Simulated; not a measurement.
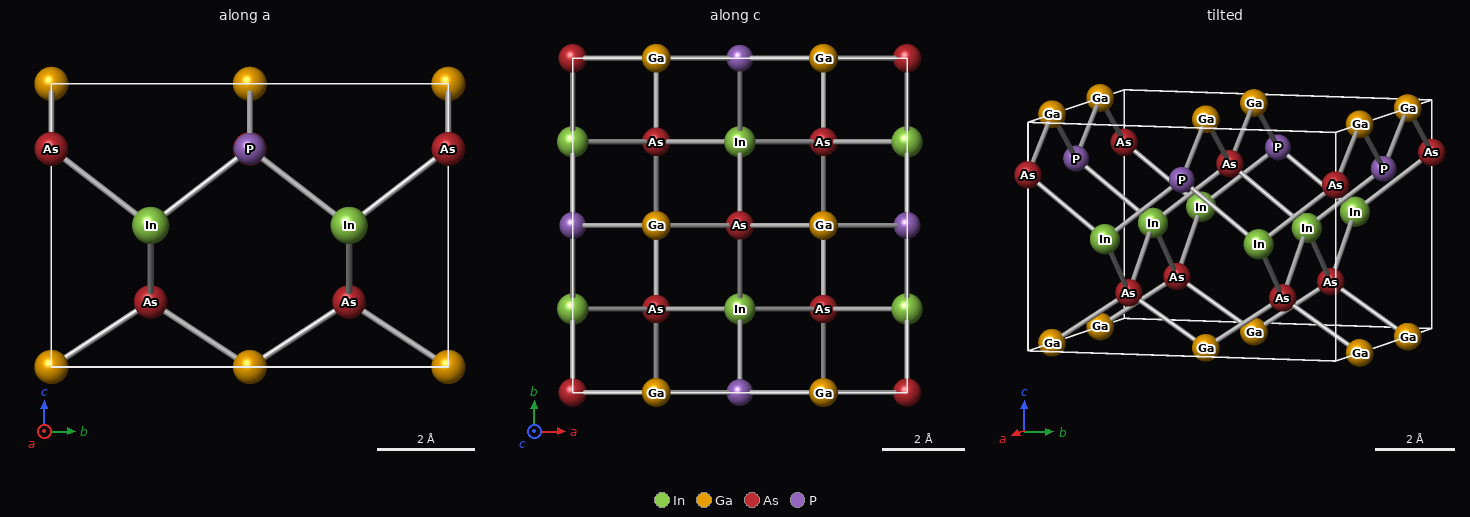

An orthographic ball-and-stick view of the structure, along the a axis, along the c axis and slightly off an axis. The box is the conventional unit cell; atoms on or close to its faces, edges and corners are drawn wherever they repeat. Cell: a = 8.231 Å, b = 8.231 Å, c = 5.871 Å, α = 90.00°, β = 90.00°, γ = 90.00°.

Describe the arrangement of the atoms.

- The material is In₂Ga₂As₃P.
- The atoms follow space group Cmm2 (No. 35); the Bravais lattice is base-centred orthorhombic.
- Atoms per cell: 16 (4 In, 4 Ga, 6 As, 2 P).
- Each In atom has three As and one P in a tetrahedral arrangement (about 2.6 Å to As, 2.6 Å to P) around it. Each Ga atom is coordinated by three As and one P in a tetrahedral arrangement (about 2.5 Å to As, 2.5 Å to P). Each As atom has two In and two Ga in a tetrahedral arrangement (about 2.6 Å to In, 2.5 Å to Ga) around it. Each P has two In and two Ga in a tetrahedral arrangement (about 2.6 Å to In, 2.5 Å to Ga).
- The bonds build a three-dimensional framework.

Origin of the cell: a structure listed in the Materials Project, with elements exchanged, so it need not be a known form of the compound. Earlier steps of the study may have refined or changed the cell and positions. It was set up as input for a calculation with the program.

Timing: the r2SCAN cell relaxation behind this (8 atoms in its input) was stopped at its time limit after 7.4 min of wall time on one thread of Arm Neoverse V2, with a peak memory of 1.1 GiB. The command was `dft run input.yaml --threads 1 --pin off --max-ram 2560MiB --backend cpu --events-out ev --progress --plain --runs-dir out`. The host was shared, so the time is rough. The program was a development build.
